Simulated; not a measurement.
The coordinates of a crystal:

Space group P4mm (No. 99). a = 3.972 Å, b = 3.972 Å, c = 4.112 Å, α = 90.00°, β = 90.00°, γ = 90.00°
| atom | site | symmetry | x | y | z |
| --- | --- | --- | --- | --- | --- |
| Ba | 1a | 4mm | 0.0000 | 0.0000 | 0.9956 |
| Ti | 1b | 4mm | 0.5000 | 0.5000 | 0.4775 |
| O | 1b | 4mm | 0.5000 | 0.5000 | 0.0345 |
| O | 2c | 2mm. | 0.5000 | 0.0000 | 0.5176 |

**Summarise the structure in words.**

The structure is one of BaTiO3. The space group is P4mm (No. 99); the lattice is primitive tetragonal. In the cell are 1 Ba, 1 Ti, 3 O, which makes 1 formula unit. The Ba atoms are each bonded to twelve O in a cuboctahedral arrangement at 2.79 to 2.92 Å. About every Ti there are six O in a distorted octahedral arrangement at 1.82 to 2.29 Å. Each O atom is coordinated by four Ba and two Ti in a distorted octahedral arrangement (2.79 to 2.92 Å to Ba, 1.82 to 2.29 Å to Ti). The bonds build a three-dimensional framework.

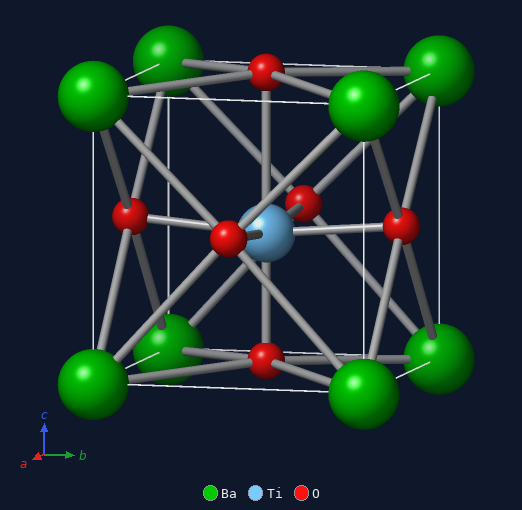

This ball-and-stick model is shown slightly off an axis. The wireframe shows the conventional unit cell.

The model was built from a structure as deposited in the Crystallography Open Database. Earlier steps of the study may have refined or changed the cell and positions. A calculation with the program used it as input.
